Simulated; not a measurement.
System: BN, space group R3m (No. 160).

Starting cell:
```
CELL_PARAMETERS angstrom
1.25112 0.72234 3.37293
-1.25112 0.72234 3.37293
0.00000 -1.44467 3.37293
ATOMIC_POSITIONS crystal
B 0.99967 0.99967 0.99967
N 0.33276 0.33276 0.33276
```

Calculation: biaxial strain in the xy plane and strain along z of a crystal, fractional coordinates fixed, by plane-wave density functional theory with PAW datasets, free energies less that of the undisturbed cell, pressure positive in compression. Level: LDA, no spin polarisation.

| setting | value |
| --- | --- |
| wave cutoff | 420 eV |
| k mesh | 12×12×12 |
| occupations | Gaussian |
| smearing width | 0.05 eV |
| k shift | (0, 0, 0) (mesh steps) |
| start | as given |

What does the calculation give for the map of the energy change and pressure over strain zz and strain xx = yy? The grid: strain zz −0.08, −0.04, 0, 0.04, 0.08 ; strain xx = yy −0.08, −0.04, 0, 0.04, 0.08.

At the origin a neighbouring grid point lies 1 meV/atom lower, so the given structure isn't at the minimum of this landscape. The energy change is least, −1 meV/atom, at strain zz of −0.04 and strain xx = yy of 0, and largest, 427 meV/atom, at strain zz of 0.08 and strain xx = yy of −0.08. Near the origin the softest direction lies along strain zz; the curvature across the valley is 142.4 times that along it. The pressure is least, −45 GPa, at strain zz of −0.08 and strain xx = yy of 0.08, and largest, 87 GPa, at strain zz of −0.08 and strain xx = yy of −0.08.

Energy change (meV/atom); rows strain xx = yy, columns strain zz:
|  | −0.08 | −0.04 | 0 | 0.04 | 0.08 |
| --- | --- | --- | --- | --- | --- |
| −0.08 | 421 | 420 | 421 | 424 | 427 |
| −0.04 | 80 | 79 | 80 | 82 | 86 |
| 0 | 0 | −1 | 0 | 3 | 6 |
| 0.04 | 113 | 112 | 114 | 117 | 120 |
| 0.08 | 366 | 366 | 368 | 371 | 375 |

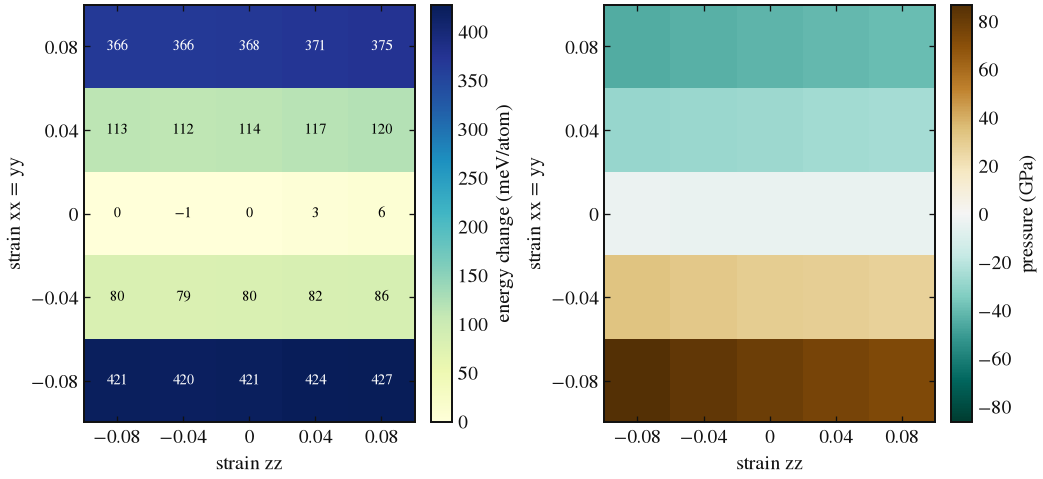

Caveats: reference crystal is not relaxed.

Run times: 25 of the runs behind this (LDA single point; inputs of 2 atoms) took 3.8 to 9.1 s of wall time each (median 5.5 s), on one thread of Intel Xeon at 2.5 GHz (Skylake/Cascade Lake). Launch command: `dft run input.yaml --threads 1 --pin off --max-ram 2560MiB --backend cpu --events-out ev --progress --plain --runs-dir out`. The hosts were shared, so the times are rough. The program was a development build.
